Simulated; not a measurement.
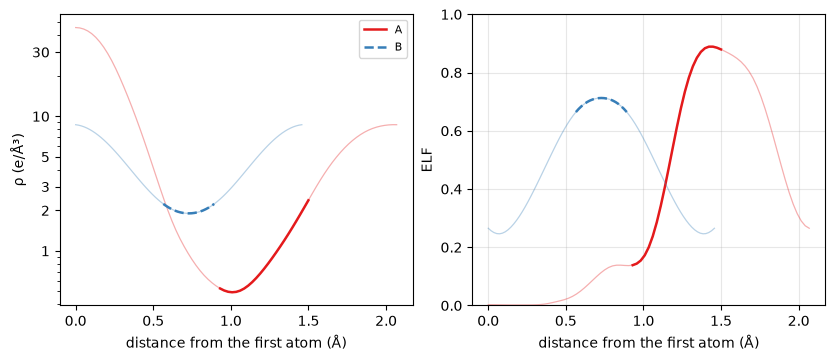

*ZnO2. Valence electron density and ELF along straight lines between neighbouring atoms. Thin, pale parts lie inside the atomic spheres.*

Space group Pa-3; a cell that goes back to a database of computed crystals (as listed there, or changed since), not necessarily the ambient phase; PAW files of the earlier set (soft_1).

All numbers below come from an electronic-structure code, DFT LDA, scalar-relativistic, plane waves, PAW.

In a PAW calculation such maps are meaningful between the atoms, not at the nuclei.

The calculation's input:

```
crystal:
  lattice:
    - [4.8023117974, 0.0, 0.0]
    - [0.0, 4.8023117974, 0.0]
    - [0.0, 0.0, 4.8023117974]
  atoms:
    - { symbol: Zn, position: [0.0, 0.5, 0.5] }
    - { symbol: Zn, position: [0.5, 0.5, 0.0] }
    - { symbol: Zn, position: [0.5, 0.0, 0.5] }
    - { symbol: Zn, position: [0.0, 0.0, 0.0] }
    - { symbol: O, position: [0.4124106094, 0.0875893906, 0.9124106094] }
    - { symbol: O, position: [0.0875893906, 0.9124106094, 0.4124106094] }
    - { symbol: O, position: [0.9124106094, 0.4124106094, 0.0875893906] }
    - { symbol: O, position: [0.5875893906, 0.5875893906, 0.5875893906] }
    - { symbol: O, position: [0.4124106094, 0.4124106094, 0.4124106094] }
    - { symbol: O, position: [0.0875893906, 0.5875893906, 0.9124106094] }
    - { symbol: O, position: [0.9124106094, 0.0875893906, 0.5875893906] }
    - { symbol: O, position: [0.5875893906, 0.9124106094, 0.0875893906] }
basis:
  ecutwfc: 520.0
kpoints:
  mp_grid: { grid: [6, 6, 6] }
hamiltonian:
  xc: lda
  pseudopotentials: { kind: paw, paw: { folder: soft_1 } }
scf:
  occupations: { method: gaussian, width: 0.05 }
output:
  forces: true
  stress: true
  eigenvalues: true
  write_density: true
  write_potential: true
  elf: true
  volumetric_format: npy
```

Command:

```sh
dft run input.yaml --threads 4 --pin off --max-ram 8192MiB --backend cpu --events-out ev --progress --plain --runs-dir out
```

Below, planes, directions and counts refer to the conventional cell (a = 4.80 Å, b = 4.80 Å, c = 4.80 Å, α = 90.00°, β = 90.00°, γ = 90.00°).

**Which curve belongs to which contact (O–O and Zn–O)? The first atom named is at distance zero.**

Curve A: Zn–O (2.07 Å): ρ at the midpoint is about 0.5 e/Å³; the ELF peaks at about 0.90 in the valence shell of O, 0.6 Å from its nucleus, and is about 0.20 at the midpoint; no localised pair shows between them. Curve B: O–O (1.46 Å): the density is about 1.9 e/Å³ at the midpoint; the ELF peaks at about 0.70 between the atoms.

Time and hardware: a run of the LDA single point behind this (12 atoms in its input) took 6.4 s of wall time on 4 threads of Intel Xeon Platinum 8259CL (Skylake/Cascade Lake), with a peak memory of 0.62 GiB. The host was shared, so the time is rough. The program was a development build.
